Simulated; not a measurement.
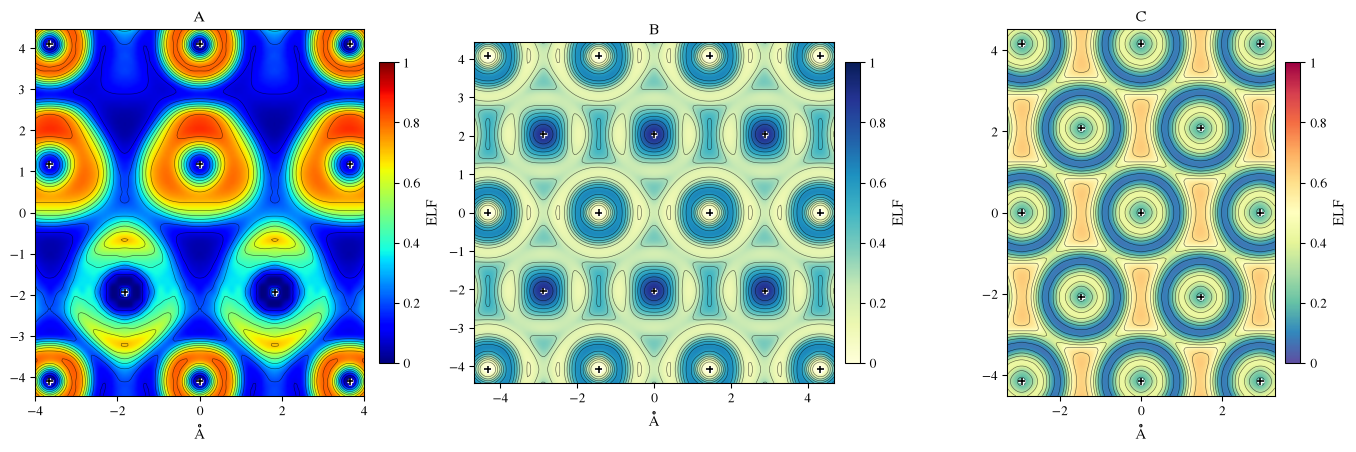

The ELF of 3 systems, each on a plane through atoms (crosses mark nuclei in the plane).

The calculation used DFT LDA, scalar-relativistic, plane waves, PAW.

System 1: ZrGeSe, the (010) plane of the conventional cell. Space group P4/nmm.

```
Zr Ge Se
1.0
     3.65375    0.00000    0.00000
     0.00000    3.65375    0.00000
     0.00000    0.00000    8.20458
Zr Ge Se
2 2 2
Direct
  0.00000 0.50000 0.26329
  0.50000 0.00000 0.73671
  0.00000 0.00000 0.00000
  0.50000 0.50000 0.00000
  0.00000 0.50000 0.61986
  0.50000 0.00000 0.38014
```

System 2: TiFe, the (011) plane of the conventional cell. Space group Pm-3m; computed without spin polarisation.

System 3: Mg, the (110) plane of the conventional cell. Space group Im-3m; computed pressure about 58 GPa in this cell.

```cif
data_structure
_symmetry_space_group_name_H-M 'P 1'
_symmetry_Int_Tables_number 1
_cell_length_a 2.9417
_cell_length_b 2.9417
_cell_length_c 2.9417
_cell_angle_alpha 90.000
_cell_angle_beta 90.000
_cell_angle_gamma 90.000
_cell_volume 25.46
loop_
_atom_site_label
_atom_site_type_symbol
_atom_site_fract_x
_atom_site_fract_y
_atom_site_fract_z
_atom_site_occupancy
Mg1 Mg 0.00000 0.00000 0.00000 1
Mg2 Mg 0.50000 0.50000 0.50000 1
```

Match each panel to its system.

Panel A is system 1, ZrGeSe: the plane holds Zr, Ge and Se. Zr–Ge (2.83 Å): the ELF peaks at about 0.60 in the valence shell of Ge, 1.2 Å from its nucleus, and is about 0.40 at the midpoint. Panel B is system 2, TiFe: the plane holds Ti and Fe. Ti–Fe (2.50 Å): the ELF is about 0.25 at the midpoint: no localised pair shows between them. Panel C is system 3, Mg: the plane holds Mg. Mg–Mg (2.55 Å): the ELF is about 0.40 at the midpoint.

Cost: 3 timed runs behind this (LDA cell relaxation) took 15 s to 3.3 min of wall time each, on 1 to 2 threads of AMD EPYC (Zen 3) or Intel Xeon at 2.5 GHz (Skylake/Cascade Lake). Launch command of the longest: `dft run input.yaml --threads 2 --pin off --max-ram 5120MiB --backend cpu --events-out ev --progress --plain --runs-dir out`. The hosts were shared, so the times are rough. The program was a development build.
